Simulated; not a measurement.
Zr2N

Input

```
crystal:
  lattice:
    - [5.41300273, 0.0, 0.0]
    - [0.0, 5.41300273, 0.0]
    - [0.0, 0.0, 3.30778919]
  atoms:
    - { symbol: Zr, position: [0.29612546, 0.29612546, 0.0] }
    - { symbol: Zr, position: [0.70387454, 0.70387454, 0.0] }
    - { symbol: Zr, position: [0.79612546, 0.20387454, 0.5] }
    - { symbol: Zr, position: [0.20387454, 0.79612546, 0.5] }
    - { symbol: "N", position: [0.0, 0.0, 0.0] }
    - { symbol: "N", position: [0.5, 0.5, 0.5] }
basis:
  ecutwfc: 520
kpoints:
  mp_grid: { grid: [8, 8, 10] }
hamiltonian:
  xc: r2scan
scf:
  occupations: { method: gaussian, width: 0.1 }
output:
  forces: true
  stress: true
  eigenvalues: true
  write_density: true
  write_potential: true
  elf: true
  volumetric_format: npy
```

Command:

```sh
dft run input.yaml --threads 1 --pin off --max-ram 2560MiB --backend cpu --events-out ev --progress --plain --runs-dir out
```

Below, planes, directions and counts refer to the conventional cell (a = 5.41 Å, b = 5.41 Å, c = 3.31 Å, α = 90.00°, β = 90.00°, γ = 90.00°).

Space group P4₂/mnm; a cell that goes back to a database of computed crystals (as listed there, or changed since), not necessarily the ambient phase.

Computed with DFT r2SCAN, scalar-relativistic, plane waves, PAW.

Core electrons are frozen (PAW), and the valence fields are smoothed inside the atomic spheres.

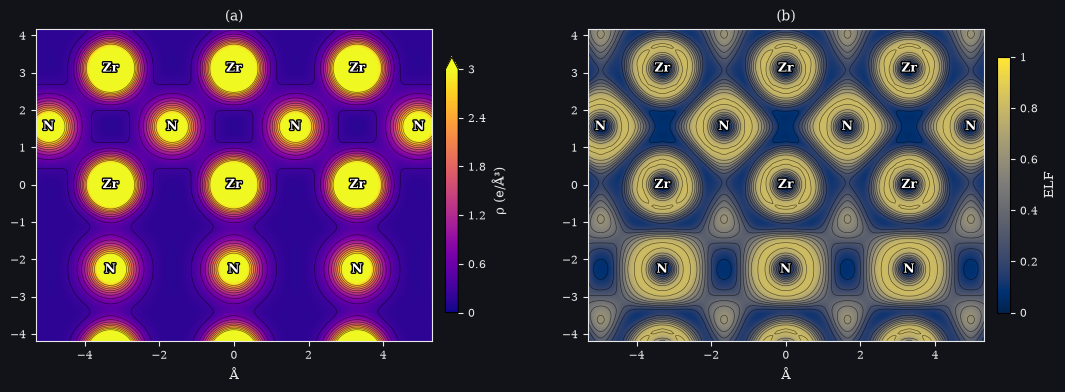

Figure 1. (a) valence charge density (pseudo); (b) electron localisation function on the (110) plane of the conventional cell.

Question: Describe what can be read from this map.

Answer: The plane passes through Zr and N nuclei.
Zr–N (2.27 Å): ρ is about 0.48 e/Å³ halfway; the ELF peaks at about 0.80 in the valence shell of N, 0.7 Å from its nucleus, and drops to about 0.15 between the two atoms (no shared electron pair shows on this line).
Zr–Zr (3.12 Å): the density is about 0.15 e/Å³ at the midpoint; the ELF is about 0.10 at the midpoint: no shared electron pair shows on this line.
Zr–Zr (3.31 Å): the density is about 0.17 e/Å³ at the midpoint; the ELF is about 0.20 at the midpoint; no shared electron pair shows on this line.
Between the atoms the lowest density in this plane is 0.15 e/Å³.
The features right at Zr lie inside the PAW spheres, where the map follows smoothed inner orbitals and isn't to be read closely.

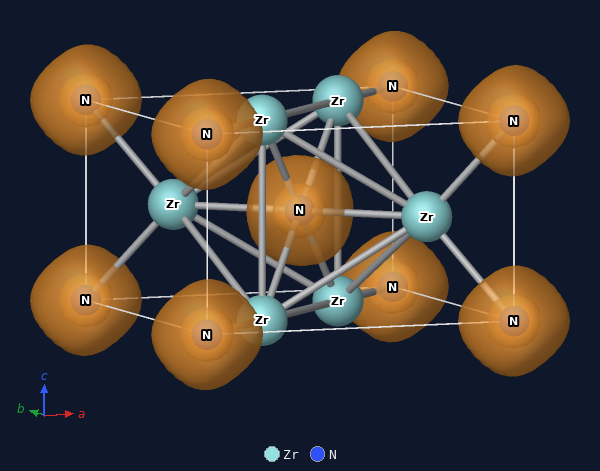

Figure 2. Isosurface of the ELF at 0.7 (orange), seen slightly off an axis. Only the valence region is drawn (cores and ρ < 0.01 e/Å³ removed). Sticks mark near contacts.

Question: What do the ELF domains correspond to?

Answer: The surface consists of two regions wrapped around N (the valence shell of each), counted in one cell of 6 atoms. Any copies at cell faces, edges or corners count once.

Question: Does the calculation give a band gap?

Answer: It is gapless in this calculation (a metal or semimetal).

Cost: the r2SCAN single point behind this (6 atoms in its input) took 24 s of wall time on one thread of AMD EPYC 9R45 (Zen 5), with a peak memory of 0.81 GiB. The host was shared, so the time is rough. The program was a development build.
